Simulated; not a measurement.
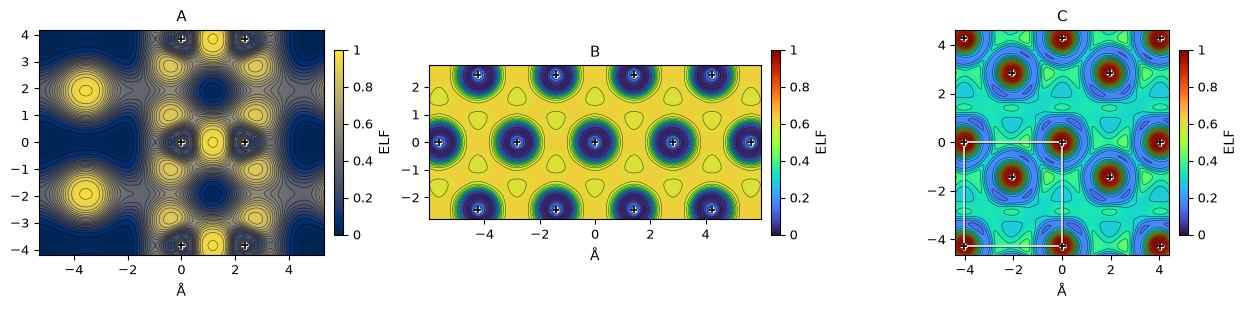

The electron localisation function of 3 systems, each on a plane through atoms (crosses mark nuclei in the plane).

Level of theory: DFT r2SCAN, scalar-relativistic, plane waves, PAW.

System 1: Si, the (11̄0) plane of the conventional cell. Space group P-3m1; not relaxed (largest force 1.5 eV/Å).

```xyz
6
Lattice="2.7155 -2.7155 0.0000 0.0000 2.7155 -2.7155 5.7196 5.7196 5.7196" Properties=species:S:1:pos:R:3 pbc="T T T"
Si    2.0366   -0.6789   -0.6789
Si    5.0407    5.0407    2.3252
Si    2.0366    2.0366    2.0366
Si    3.3944    0.6789    0.6789
Si    6.3985    6.3985    3.6830
Si    3.6830    3.6830    3.6830
```

System 2: Al, the (111) plane of the conventional cell. Space group Fm-3m; computed without spin polarisation.

System 3: Co, the (110) plane of the conventional cell. Space group P-3m1; a cell that goes back to a database of computed crystals (as listed there, or changed since), not necessarily the ambient phase; spin-polarised.

```yaml
crystal:
  lattice:
    - [2.47301, 0.00000, 0.00000]
    - [-1.23650, 2.14169, 0.00000]
    - [0.00000, 0.00000, 4.03463]
  atoms:
    - { symbol: Co, position: [0.66667, 0.33333, 0.25673] }
    - { symbol: Co, position: [0.33333, 0.66667, 0.74327] }
```

**Match each panel to its system.**

Panel A is system 1, Si: the plane holds Si. Si–Si (2.35 Å): the ELF peaks at about 0.95 between the atoms (a covalent bond). Panel B is system 2, Al: the plane holds Al. Al–Al (2.82 Å): the ELF peaks at about 0.65 between the atoms. Panel C is system 3, Co: the plane holds Co. Co–Co (2.43 Å): the ELF is about 0.30 at the midpoint (no shared electron pair shows on this line).

Wall-clock times: r2SCAN single point (2 runs), 6.6 to 10 s each on 1 to 2 threads; r2SCAN cell relaxation (2 atoms), 3.9 min on one thread. They ran on Arm Neoverse V1 or Arm Neoverse V2. Launch command of the longest: `dft run input.yaml --threads 1 --pin off --max-ram 2560MiB --backend cpu --events-out ev --progress --plain --runs-dir out`. The times give a sense of scale, and aren't a controlled comparison. The hosts were shared, so the times are rough. The program was a development build.
